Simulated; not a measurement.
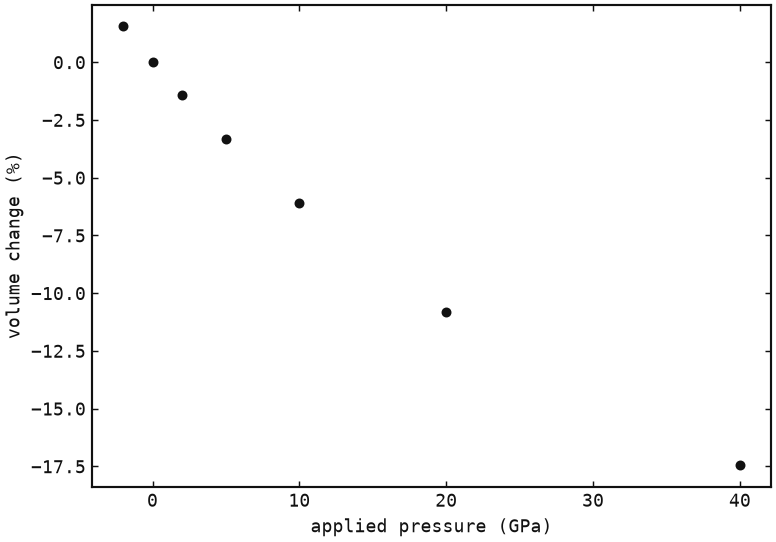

Computed with an electronic-structure code: volume, enthalpy and cell of a crystal along a series of hydrostatic pressures at zero temperature, keeping its symmetry; changes are against the given cell; the k mesh follows the cell and the gap; plane waves with PAW datasets, Γ-centred k mesh. Level: PBE, collinear spin. The state reached is ferromagnetic.

wave cutoff 420 eV; occupations Gaussian; k mesh at zero pressure 14×14×12; smearing width at zero pressure 0.1 eV.

Cell as given: a = 3.010 Å, b = 3.010 Å, c = 3.350 Å, α = 90.00°, β = 90.00°, γ = 90.00°; 2 atoms.

Figure. Volume change against applied pressure for MnPd, space group P4/mmm (No. 123).

The volume change falls from 1.55 % at applied pressure −2 GPa to −17.43 % at 40 GPa. The solid is metallic at every point.

Time and hardware: 7 timed runs behind this (inputs of 2 atoms) took 52 s to 3.2 min of wall time each (median 82 s), on one thread of Arm Neoverse V1 (where recorded). Among them: PBE cell relaxation, 97 s. Some hosts were shared, and the program was a development build.
